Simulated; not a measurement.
CdO (space group Fm-3m, No. 225): a calculation's input that goes back to an entry of the Crystallography Open Database (an earlier step may have relaxed or displaced it).

```
Cd O
1.0
     4.70601    0.00000    0.00000
     0.00000    4.70601    0.00000
     0.00000    0.00000    4.70601
Cd O
4 4
Direct
  0.00000 0.00000 0.00000
  0.00000 0.50000 0.50000
  0.50000 0.00000 0.50000
  0.50000 0.50000 0.00000
  0.50000 0.00000 0.00000
  0.50000 0.50000 0.50000
  0.00000 0.00000 0.50000
  0.00000 0.50000 0.00000
```

Describe the stacking along [111], with columns A (0, 0), B (1/3, 2/3), C (2/3, 1/3) of the hexagonal mesh spanned by (a − b)/2 and (b − c)/2.

Cd(A) – O(C) – Cd(B) – O(A) – Cd(C) – O(B) (six layers in 8.15 Å).

O layers alone: CAB, the cubic close-packed type.

Cd: three octahedral sites (per hexagonal cell).

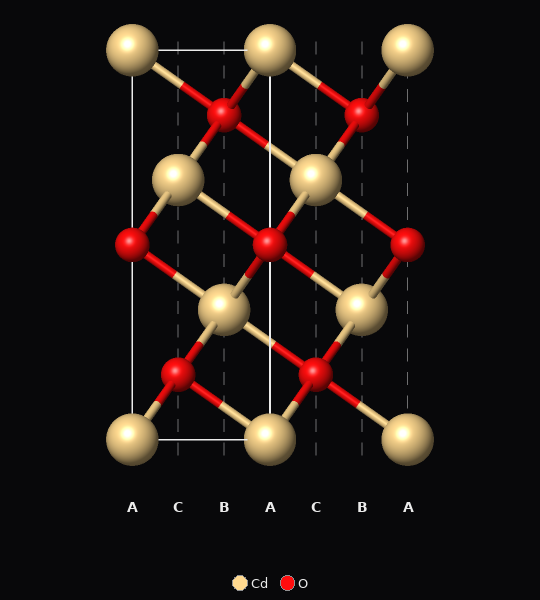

The picture looks along a close-packed row of the hexagonal mesh; [111] points upwards. The dashed lines mark the three columns A (0, 0), B (1/3, 2/3) and C (2/3, 1/3). The box is the hexagonal cell of the face-centred cubic lattice. The sequence starts with the first layer at or above the cell's origin.

Run time: the r2SCAN single point behind this (2 atoms in its input) needed 2.1 s of wall time on 4 threads (processor not recorded). The command was `dft run input.yaml --threads 4 --pin off --max-ram 3686MiB --backend cpu --events-out ev --progress --plain --runs-dir out`. The program was a development build.
